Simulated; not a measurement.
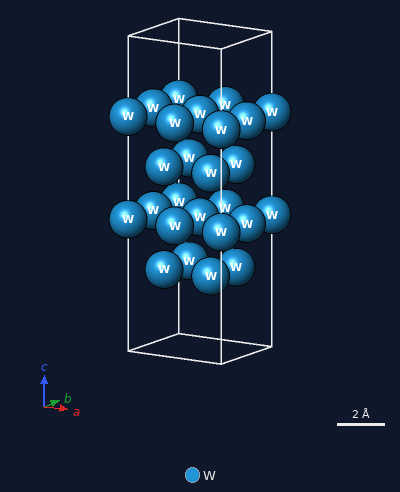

**Figure 1.** The structure as given in the input (spheres-only view of the cell of the calculation, with the vacuum cut short, seen slightly off an axis). An atom can appear more than once, as a periodic image.

# Geometry relaxation of W (part 1 of 3)

W (slab, 16 atoms in the cell), computed with DFT PBE+D3(BJ), scalar-relativistic, plane waves, PAW, no spin polarisation.

The structure derives from an entry of the Crystallography Open Database. The input holds or restrains some coordinates. It belongs to a series of runs on one base structure; here: clean slab, lower half held.

Input file
```yaml
crystal:
  lattice:
    - [5.4721979601, 0.0, 0.0]
    - [-1.8240659867, 5.1592377141, 0.0]
    - [0.0, 0.0, 23.7020463869]
  atoms:
    - { symbol: W, position: [0.25, 0.25, 0.3586188239] }
    - { symbol: W, position: [0.25, 0.75, 0.3586188239] }
    - { symbol: W, position: [0.75, 0.25, 0.3586188239] }
    - { symbol: W, position: [0.75, 0.75, 0.3586188239] }
    - { symbol: W, position: [0.5, 0.5, 0.4528729413] }
    - { symbol: W, position: [0.5, 0.0, 0.4528729413] }
    - { symbol: W, position: [0.0, 0.5, 0.4528729413] }
    - { symbol: W, position: [0.0, 0.0, 0.4528729413] }
    - { symbol: W, position: [0.75, 0.75, 0.5471270587] }
    - { symbol: W, position: [0.75, 0.25, 0.5471270587] }
    - { symbol: W, position: [0.25, 0.75, 0.5471270587] }
    - { symbol: W, position: [0.25, 0.25, 0.5471270587] }
    - { symbol: W, position: [0.0, 0.0, 0.6413811761] }
    - { symbol: W, position: [0.0, 0.5, 0.6413811761] }
    - { symbol: W, position: [0.5, 0.0, 0.6413811761] }
    - { symbol: W, position: [0.5, 0.5, 0.6413811761] }
basis:
  ecutwfc: 420
kpoints:
  mp_grid: { grid: [6, 6, 1] }
hamiltonian:
  xc: pbe
  dispersion: d3bj
scf:
  occupations: { method: gaussian, width: 0.1 }
output:
  forces: true
  eigenvalues: true
  write_density: true
  write_potential: true
  elf: true
  volumetric_format: npy
relax:
  adjacent_minimum: "off"
  f_tol: 0.03
  max_steps: 70
  constraints: [{ sites: [0, 1, 2, 3, 4, 5, 6, 7] }]
efield:
  axis: 3
  dipole_correction: true
  ramp_width: 0.04
```

Run as:
```bash
dft run input.yaml --threads 2 --pin off --max-ram 5120MiB --backend cpu --events-out ev --progress --plain --runs-dir out
```

Output
```
Engine: dft, x86_64-unknown-linux-gnu
Pseudopotentials: kind: paw
Pseudopotential: W, paw, valence charge 14, recommended cutoff 420 eV (normal), W.paw
Functional definition: PBE
  parameter kappa = 0.804
  parameter beta = 0.06672455060314922
  exchange = pbe_x(kappa = kappa, mu = beta*pi^2/3)
  correlation = pbe_c(beta = beta)
Crystal: 16 atoms, lattice volume = 669.165 Å³
Basis set: ecut = 420 eV, 13103 PW (Γ), exchange–correlation on 80×80×320 points (8 copies of the dense FFT grid, shifted against one another)
Bands: 135, of which v1, the nominal top of the filled ones, is band 112 counted from 1 (111 counted from 0)
Symmetry: 16 space group operations
k-points: 13 of 36
Non-local potential: W, projectors of the file, l = 0: 3, l = 1: 2, l = 2: 2, l = 3: 1
PAW form: soft (Blöchl's): semilocal exchange-correlation on the pseudo side does not see the compensation charge
PAW one-centre angular grid: W, 590 points (default); XC on 64 Gauss nodes
Initial density: superposition of atomic densities (neutral atoms: chi_scale 0, normalization atom), corrected by the library's trained network
Initial wavefunctions: pseudopotential atomic-orbital guess
Functional: x = pbe(κ = 0.804, μ = 0.2195149727645171), c = pbe(β = 0.06672455060314922)
SCF iter   1: F=—  HF=-166153.969576 eV  |F-HF|=—  |Δ(HF+E_count)|=         —  Δρ=1.00e-2  dr2=8.04e0  ethr=1.77e-3  p=0.000 e·Å  D=1.42e-13 V/Å  ΔV_dip=-0.00 eV  dr2_dipole=5.18e-9  V_vac-E_F(+/−)=5.04/5.04 eV  ⟨swp⟩=9.4  Hψ=8877  notcnv=0
efield: sawtooth ramp at fractional position 0.9800 (placed from the atoms, in the widest stretch of the axis that holds none; the zero of the levels goes with the place), width 0.0400; the density the first Hamiltonian is built on has a dipole p = 0.000 e·Å; the dipole correction subtracts the counter field D = 1.42e-13 V/Å, which shifts the + side's vacuum level by -0.00 eV against the − side's; the planar-averaged density in the ramp window peaks in size at 1.7e-5 e/Å³
preconditioner: auto → LDOS  [metal: Δε(μ)=0.044 eV  Ē_g=4.589 eV  σ=0.100 eV  W_gap=0.24  n_scr=120 (ndim 8)  ℏωp=14.1 eV  f_vac=0.544  D(μ)=15.15/eV (n_scr^D=94)  β→1.0]
SCF iter   2: F=—  HF=-166153.599666 eV  |F-HF|=—  |Δ(HF+E_count)|=   3.70e-1  Δρ=2.72e-3  dr2=9.77e-2  ethr=1.77e-3  p=0.000 e·Å  D=6.27e-7 V/Å  ΔV_dip=-0.00 eV  dr2_dipole=2.15e-13  V_vac-E_F(+/−)=4.92/4.92 eV  ⟨swp⟩=2.4  Hψ=2136  notcnv=0  defer=119
SCF iter   3: F=—  HF=-166153.600090 eV  |F-HF|=—  |Δ(HF+E_count)|=   4.24e-4  Δρ=8.82e-4  dr2=2.45e-2  ethr=4.36e-5  p=-0.000 e·Å  D=-2.23e-7 V/Å  ΔV_dip=0.00 eV  dr2_dipole=4.40e-9  V_vac-E_F(+/−)=4.89/4.89 eV  ⟨swp⟩=3.8  Hψ=3709  notcnv=0  defer=167
SCF iter   4: F=—  HF=-166153.598759 eV  |F-HF|=—  |Δ(HF+E_count)|=   1.33e-3  Δρ=2.25e-4  dr2=1.23e-3  ethr=1.10e-5  p=-0.000 e·Å  D=-9.75e-9 V/Å  ΔV_dip=0.00 eV  dr2_dipole=1.70e-9  V_vac-E_F(+/−)=4.89/4.89 eV  ⟨swp⟩=2.0  Hψ=2131  notcnv=0  defer=167
SCF iter   5: F=—  HF=-166153.598904 eV  |F-HF|=—  |Δ(HF+E_count)|=   1.45e-4  Δρ=7.89e-5  dr2=9.12e-5  ethr=5.47e-7  p=-0.000 e·Å  D=-8.20e-8 V/Å  ΔV_dip=0.00 eV  dr2_dipole=7.26e-10  V_vac-E_F(+/−)=4.88/4.88 eV  ⟨swp⟩=3.7  Hψ=3483  notcnv=0  defer=140
SCF iter   6: F=-166153.598918 eV  HF=-166153.598917 eV  |F-HF|=8.97e-7  |Δ(HF+E_count)|=   1.30e-5  Δρ=2.20e-5  dr2=8.86e-6  ethr=1.00e-8  p=-0.000 e·Å  D=-7.53e-10 V/Å  ΔV_dip=0.00 eV  dr2_dipole=1.17e-10  V_vac-E_F(+/−)=4.88/4.88 eV  ⟨swp⟩=25.2  Hψ=22058  notcnv=0
SCF 1 converged in 6 iterations: F = -166153.598918 eV  dr2 = 8.86e-6
  greatest PAW one-centre occupation: 1.000 electrons in one spin orbital (limit 2), on the W atom at site 3 (counted from 0), in its partial waves of l = 0
relax step   1: F+E_penalty+E_count = -166153.59891823 eV  Δ(F+E_penalty+E_count) = +0.000e0 eV  max|allowed force component| = 5.881e-1 eV/Å  Δτ_max = 0.0000 Å  (6 SCF iters, dr2 threshold 2.25e-5 eV, accepted)
Initial density: handed on by an earlier stage of this run
Initial wavefunctions: those handed on with the density
iter 1 solved again at ethr=8.83e-4 eV; its pass at ethr=3.10e-3 eV (dr2=1.98e0 eV) is discarded
SCF iter   1: F=—  HF=-166153.549341 eV  |F-HF|=—  |Δ(HF+E_count)|=         —  Δρ=9.54e-3  dr2=2.03e0  ethr=8.83e-4  p=-0.000 e·Å  D=-2.15e-7 V/Å  ΔV_dip=0.00 eV  dr2_dipole=2.03e-2  V_vac-E_F(+/−)=4.90/4.90 eV  ⟨swp⟩=2.0  Hψ=6491  notcnv=0  defer=99
efield: sawtooth ramp at fractional position 0.9800 (handed on by an earlier solve), width 0.0400; the density the first Hamiltonian is built on has a dipole p = -0.000 e·Å; the dipole correction subtracts the counter field D = -2.15e-7 V/Å, which shifts the + side's vacuum level by +0.00 eV against the − side's; the planar-averaged density in the ramp window peaks in size at 1.3e-6 e/Å³
preconditioner: auto → LDOS  [metal: Δε(μ)=0.006 eV  Ē_g=4.685 eV  σ=0.100 eV  W_gap=0.03  n_scr=120 (ndim 8)  ℏωp=14.1 eV  f_vac=0.552  D(μ)=13.90/eV (n_scr^D=80)  β→1.0]
SCF iter   2: F=—  HF=-166153.440593 eV  |F-HF|=—  |Δ(HF+E_count)|=   1.09e-1  Δρ=5.98e-3  dr2=1.06e0  ethr=8.83e-4  p=0.044 e·Å  D=1.18e-2 V/Å  ΔV_dip=-0.28 eV  dr2_dipole=5.30e-2  V_vac-E_F(+/−)=4.65/4.93 eV  ⟨swp⟩=3.2  Hψ=3067  notcnv=0  defer=99
SCF iter   3: F=—  HF=-166153.309803 eV  |F-HF|=—  |Δ(HF+E_count)|=   1.31e-1  Δρ=1.59e-3  dr2=5.51e-2  ethr=4.72e-4  p=0.031 e·Å  D=8.33e-3 V/Å  ΔV_dip=-0.20 eV  dr2_dipole=5.35e-3  V_vac-E_F(+/−)=4.73/4.93 eV  ⟨swp⟩=2.1  Hψ=2727  notcnv=0  defer=136
SCF iter   4: F=—  HF=-166153.300204 eV  |F-HF|=—  |Δ(HF+E_count)|=   9.60e-3  Δρ=5.35e-4  dr2=5.83e-3  ethr=2.46e-5  p=0.037 e·Å  D=9.89e-3 V/Å  ΔV_dip=-0.23 eV  dr2_dipole=3.72e-4  V_vac-E_F(+/−)=4.70/4.93 eV  ⟨swp⟩=3.0  Hψ=3272  notcnv=0  defer=159
SCF iter   5: F=—  HF=-166153.300708 eV  |F-HF|=—  |Δ(HF+E_count)|=   5.04e-4  Δρ=1.85e-4  dr2=2.87e-4  ethr=2.60e-6  p=0.039 e·Å  D=1.05e-2 V/Å  ΔV_dip=-0.25 eV  dr2_dipole=1.28e-5  V_vac-E_F(+/−)=4.68/4.93 eV  ⟨swp⟩=2.2  Hψ=2270  notcnv=0  defer=159
SCF iter   6: F=—  HF=-166153.300895 eV  |F-HF|=—  |Δ(HF+E_count)|=   1.87e-4  Δρ=6.50e-5  dr2=3.28e-5  ethr=1.28e-7  p=0.039 e·Å  D=1.06e-2 V/Å  ΔV_dip=-0.25 eV  dr2_dipole=8.26e-8  V_vac-E_F(+/−)=4.68/4.93 eV  ⟨swp⟩=2.8  Hψ=2884  notcnv=0  defer=161
SCF iter   7: F=-166153.300940 eV  HF=-166153.300937 eV  |F-HF|=2.35e-6  |Δ(HF+E_count)|=   4.18e-5  Δρ=2.03e-5  dr2=3.84e-6  ethr=9.65e-9  p=0.039 e·Å  D=1.07e-2 V/Å  ΔV_dip=-0.25 eV  dr2_dipole=2.13e-8  V_vac-E_F(+/−)=4.68/4.93 eV  ⟨swp⟩=25.5  Hψ=20915  notcnv=0
SCF 2 converged in 7 iterations: F = -166153.300940 eV  dr2 = 3.84e-6
  Residual-converged pass: ⟨swp⟩=1.0  Hψ=1807  notcnv=0  max |occ|·‖R‖ = 7.0e-9 eV (tolerance 1.0e-8 eV)  dr2=3.84e-6  dr2_onsite=4.60e-8  max |Δocc| = 1.8e-10
relax step   2: F+E_penalty+E_count = -166153.30093953 eV  Δ(F+E_penalty+E_count) = +2.980e-1 eV  max|allowed force component| = 1.511e0 eV/Å  Δτ_max = 0.1569 Å  (7 SCF iters, dr2 threshold 2.16e-5 eV, rejected (line search))
iter 1 solved again at ethr=3.82e-4 eV; its pass at ethr=3.10e-3 eV (dr2=8.55e-1 eV) is discarded
SCF iter   1: F=—  HF=-166153.752786 eV  |F-HF|=—  |Δ(HF+E_count)|=         —  Δρ=5.95e-3  dr2=8.16e-1  ethr=3.82e-4  p=0.039 e·Å  D=1.07e-2 V/Å  ΔV_dip=-0.25 eV  dr2_dipole=2.63e-2  V_vac-E_F(+/−)=4.67/4.93 eV  ⟨swp⟩=2.0  Hψ=5762  notcnv=0  defer=137
efield: sawtooth ramp at fractional position 0.9800 (handed on by an earlier solve), width 0.0400; the density the first Hamiltonian is built on has a dipole p = 0.039 e·Å; the dipole correction subtracts the counter field D = 1.07e-2 V/Å, which shifts the + side's vacuum level by -0.25 eV against the − side's; the planar-averaged density in the ramp window peaks in size at 2.6e-6 e/Å³
preconditioner: auto → LDOS  [metal: Δε(μ)=0.035 eV  Ē_g=4.584 eV  σ=0.100 eV  W_gap=0.20  n_scr=120 (ndim 8)  ℏωp=14.1 eV  f_vac=0.544  D(μ)=15.78/eV (n_scr^D=98)  β→1.0]
SCF iter   2: F=—  HF=-166153.696469 eV  |F-HF|=—  |Δ(HF+E_count)|=   5.63e-2  Δρ=3.39e-3  dr2=2.81e-1  ethr=3.64e-4  p=0.013 e·Å  D=3.58e-3 V/Å  ΔV_dip=-0.08 eV  dr2_dipole=5.98e-3  V_vac-E_F(+/−)=4.82/4.90 eV  ⟨swp⟩=3.2  Hψ=2905  notcnv=0  defer=137
SCF iter   3: F=—  HF=-166153.661200 eV  |F-HF|=—  |Δ(HF+E_count)|=   3.53e-2  Δρ=1.02e-3  dr2=2.83e-2  ethr=1.26e-4  p=0.021 e·Å  D=5.67e-3 V/Å  ΔV_dip=-0.13 eV  dr2_dipole=4.51e-3  V_vac-E_F(+/−)=4.77/4.90 eV  ⟨swp⟩=2.5  Hψ=2768  notcnv=0  defer=139
SCF iter   4: F=—  HF=-166153.656332 eV  |F-HF|=—  |Δ(HF+E_count)|=   4.87e-3  Δρ=2.83e-4  dr2=3.05e-3  ethr=1.26e-5  p=0.017 e·Å  D=4.69e-3 V/Å  ΔV_dip=-0.11 eV  dr2_dipole=1.00e-3  V_vac-E_F(+/−)=4.79/4.90 eV  ⟨swp⟩=3.1  Hψ=3046  notcnv=0  defer=141
SCF iter   5: F=—  HF=-166153.656535 eV  |F-HF|=—  |Δ(HF+E_count)|=   2.03e-4  Δρ=1.00e-4  dr2=2.16e-4  ethr=1.36e-6  p=0.016 e·Å  D=4.24e-3 V/Å  ΔV_dip=-0.10 eV  dr2_dipole=2.34e-5  V_vac-E_F(+/−)=4.80/4.90 eV  ⟨swp⟩=2.0  Hψ=2319  notcnv=0  defer=141
SCF iter   6: F=—  HF=-166153.656558 eV  |F-HF|=—  |Δ(HF+E_count)|=   2.28e-5  Δρ=3.37e-5  dr2=5.85e-6  ethr=9.67e-8  p=0.016 e·Å  D=4.25e-3 V/Å  ΔV_dip=-0.10 eV  dr2_dipole=1.83e-7  V_vac-E_F(+/−)=4.80/4.90 eV  ⟨swp⟩=2.5  Hψ=2348  notcnv=0  defer=141
SCF iter   7: F=—  HF=-166153.656825 eV  |F-HF|=—  |Δ(HF+E_count)|=   2.67e-4  Δρ=1.47e-5  dr2=1.36e-6  ethr=2.61e-9  p=0.016 e·Å  D=4.24e-3 V/Å  ΔV_dip=-0.10 eV  dr2_dipole=5.20e-9  V_vac-E_F(+/−)=4.80/4.90 eV  ⟨swp⟩=3.0  Hψ=3312  notcnv=0  defer=166
SCF iter   8: F=—  HF=-166153.656827 eV  |F-HF|=—  |Δ(HF+E_count)|=   2.50e-6  Δρ=4.28e-6  dr2=2.71e-7  ethr=6.08e-10  p=0.016 e·Å  D=4.24e-3 V/Å  ΔV_dip=-0.10 eV  dr2_dipole=9.20e-8  V_vac-E_F(+/−)=4.80/4.90 eV  ⟨swp⟩=2.4  Hψ=2358  notcnv=0  defer=166
SCF iter   9: F=-166153.656828 eV  HF=-166153.656828 eV  |F-HF|=3.43e-9  |Δ(HF+E_count)|=   2.67e-7  Δρ=1.23e-6  dr2=2.51e-8  ethr=4.46e-11  p=0.016 e·Å  D=4.25e-3 V/Å  ΔV_dip=-0.10 eV  dr2_dipole=6.70e-9  V_vac-E_F(+/−)=4.80/4.90 eV  ⟨swp⟩=22.1  Hψ=16374  notcnv=0
SCF 3 converged in 9 iterations: F = -166153.656828 eV  dr2 = 2.51e-8
relax step   3: F+E_penalty+E_count = -166153.65682777 eV  Δ(F+E_penalty+E_count) = -5.791e-2 eV  max|allowed force component| = 1.700e-1 eV/Å  Δτ_max = 0.0614 Å  (9 SCF iters, accepted)
SCF iter   1: F=—  HF=-166153.664126 eV  |F-HF|=—  |Δ(HF+E_count)|=         —  Δρ=8.40e-4  dr2=1.62e-2  ethr=8.02e-5  p=0.016 e·Å  D=4.25e-3 V/Å  ΔV_dip=-0.10 eV  dr2_dipole=4.62e-4  V_vac-E_F(+/−)=4.80/4.90 eV  ⟨swp⟩=2.4  Hψ=2848  notcnv=0  defer=70
efield: sawtooth ramp at fractional position 0.9800 (handed on by an earlier solve), width 0.0400; the density the first Hamiltonian is built on has a dipole p = 0.016 e·Å; the dipole correction subtracts the counter field D = 4.25e-3 V/Å, which shifts the + side's vacuum level by -0.10 eV against the − side's; the planar-averaged density in the ramp window peaks in size at 2.2e-6 e/Å³
preconditioner: auto → LDOS  [metal: Δε(μ)=0.003 eV  Ē_g=4.582 eV  σ=0.100 eV  W_gap=0.02  n_scr=120 (ndim 8)  ℏωp=14.1 eV  f_vac=0.544  D(μ)=16.30/eV (n_scr^D=98)  β→1.0]
SCF iter   2: F=—  HF=-166153.662897 eV  |F-HF|=—  |Δ(HF+E_count)|=   1.23e-3  Δρ=4.86e-4  dr2=6.67e-3  ethr=7.24e-6  p=0.012 e·Å  D=3.22e-3 V/Å  ΔV_dip=-0.08 eV  dr2_dipole=3.17e-4  V_vac-E_F(+/−)=4.82/4.90 eV  ⟨swp⟩=3.0  Hψ=2776  notcnv=0  defer=71
SCF iter   3: F=—  HF=-166153.662224 eV  |F-HF|=—  |Δ(HF+E_count)|=   6.73e-4  Δρ=1.55e-4  dr2=7.36e-4  ethr=2.98e-6  p=0.013 e·Å  D=3.51e-3 V/Å  ΔV_dip=-0.08 eV  dr2_dipole=1.51e-4  V_vac-E_F(+/−)=4.81/4.90 eV  ⟨swp⟩=3.0  Hψ=2929  notcnv=0  defer=71
SCF iter   4: F=—  HF=-166153.662398 eV  |F-HF|=—  |Δ(HF+E_count)|=   1.74e-4  Δρ=4.25e-5  dr2=7.31e-5  ethr=3.29e-7  p=0.012 e·Å  D=3.37e-3 V/Å  ΔV_dip=-0.08 eV  dr2_dipole=2.65e-5  V_vac-E_F(+/−)=4.82/4.90 eV  ⟨swp⟩=2.8  Hψ=2651  notcnv=0  defer=71
SCF iter   5: F=—  HF=-166153.662407 eV  |F-HF|=—  |Δ(HF+E_count)|=   8.55e-6  Δρ=1.60e-5  dr2=5.77e-6  ethr=3.27e-8  p=0.012 e·Å  D=3.32e-3 V/Å  ΔV_dip=-0.08 eV  dr2_dipole=2.10e-7  V_vac-E_F(+/−)=4.82/4.90 eV  ⟨swp⟩=2.1  Hψ=2393  notcnv=0  defer=71
SCF iter   6: F=-166153.662408 eV  HF=-166153.662407 eV  |F-HF|=4.23e-7  |Δ(HF+E_count)|=   6.42e-7  Δρ=5.60e-6  dr2=1.58e-7  ethr=8.06e-10  p=0.012 e·Å  D=3.33e-3 V/Å  ΔV_dip=-0.08 eV  dr2_dipole=3.27e-9  V_vac-E_F(+/−)=4.82/4.90 eV  ⟨swp⟩=21.6  Hψ=17766  notcnv=0
SCF 4 converged in 6 iterations: F = -166153.662408 eV  dr2 = 1.58e-7
```
